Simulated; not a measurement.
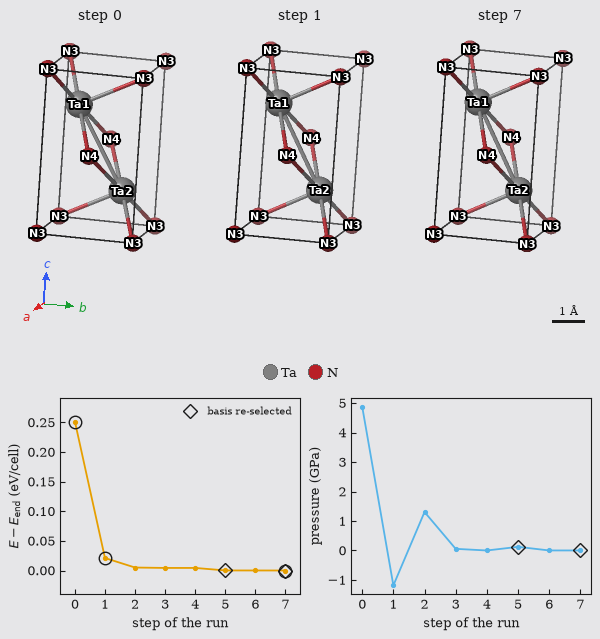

Frames of a relaxation of crystalline TaN (set up in P1), marked on the history of the run. A ball-and-stick model of the reduced cell, seen slightly off an axis. Lengths and directions refer to the drawn axes.

Case: cell sheared at random, sigma 0.03, atoms nudged by 0.01 Å; relaxed back.

These are results of DFT PBEsol, scalar-relativistic, plane waves, PAW, not measurements.

Input
```yaml
crystal:
  lattice:
    - [-0.0329793076, -2.0953636516, -2.114540288]
    - [-2.3422000021, 0.0643951549, -2.2119147505]
    - [2.1307543017, 2.1760413388, -4.2767789556]
  atoms:
    - { symbol: Ta, position: [0.7478555075, 0.7505305573, 0.7477234693] }
    - { symbol: Ta, position: [0.2504714516, 0.2480182578, 0.2525207286] }
    - { symbol: "N", position: [0.0084712604, -0.0080314563, 0.0015309181] }
    - { symbol: "N", position: [0.4932017805, 0.5094826412, 0.498224884] }
basis:
  ecutwfc: 420
kpoints:
  mp_grid: { grid: [12, 12, 12] }
hamiltonian:
  xc: pbesol
scf:
  occupations: { method: gaussian, width: 0.15 }
output:
  forces: true
  stress: true
  eigenvalues: true
relax:
  adjacent_minimum: "off"
  f_tol: 0.01
  max_steps: 80
  cell: { stress_tol: 0.1 }
```

Launched with:
```bash
dft run input.yaml --threads 2 --pin off --max-ram 5120MiB --backend cpu --events-out ev --progress --plain --runs-dir out
```

Describe the path.

Answer. The largest moves relative to the cell, 0.027 Å, are those of N3 and N4. N4 goes roughly along [1 3 1]. By element the largest moves are N 0.027 Å, Ta 0.015 Å. Cell: a 2.977 → 3.101 Å (+4.2 %), b 3.163 → 3.101 Å (−2.0 %), c 5.250 → 5.339 Å (+1.7 %), α 90.7° → 90.0°, β 106.4° → 106.9°, γ 116.8° → 120.0°. Volume +0.3 %. Among the contacts that change: Ta1–Ta1 2.977 → 3.101 Å, Ta1–N3 2.310 → 2.188 Å, Ta1–Ta1 (another image) 3.222 → 3.101 Å, Ta1–N4 2.302 → 2.188 Å. Among the angles between lasting bonds that change: Ta1–N4–Ta2 85.6° → 89.7°, Ta2–N4–Ta2 94.4° → 90.3°, Ta1–N4–Ta1 92.9° → 90.3°. Within 0.06 Å the space group is P-1 at the start and Fm-3m at the end; at a tighter tolerance it can be lower. The energy falls by 0.251 eV per cell of the calculation in 5 accepted moves (7 points after the start). Largest force component: 0.35 eV/Å at the start, 0.00027 eV/Å at the end. Pressure: 4.88 GPa at the start and 0.00 GPa at the end. At 2 points the geometry stayed and the basis and grid were re-selected for the new cell (energy shift of 4.2 meV per cell of the calculation at most each time). The run took 7.5 min on 2 threads of Arm Neoverse V1 (shared host), peak memory 1.1 GiB. Energy changes below include the shifts from bases selected anew. From step 0 to 1: N atoms move most (0.02 Å), volume +0.6 %, energy −0.230 eV per cell of the calculation. From step 1 to 7: volume −0.4 %, energy −21.1 meV per cell of the calculation.

| step | E − E(0), meV/atom | largest force component, eV/Å | pressure, GPa | volume, Å³/atom | note |
| --- | --- | --- | --- | --- | --- |
| 0 | 0.00 | 0.3486 | 4.88 | 10.446 |  |
| 1 | -57.58 | 0.0946 | -1.18 | 10.512 |  |
| 2 | -61.60 | 0.0056 | 1.30 | 10.431 |  |
| 3 | -61.76 | 0.0028 | 0.06 | 10.467 |  |
| 4 | -61.76 | 0.0001 | 0.00 | 10.469 |  |
| 5 | -62.82 | 0.0001 | 0.12 | 10.469 | same geometry, new basis |
| 6 | -62.84 | 0.0003 | 0.00 | 10.472 |  |
| 7 | -62.85 | 0.0003 | 0.00 | 10.472 | same geometry, new basis |
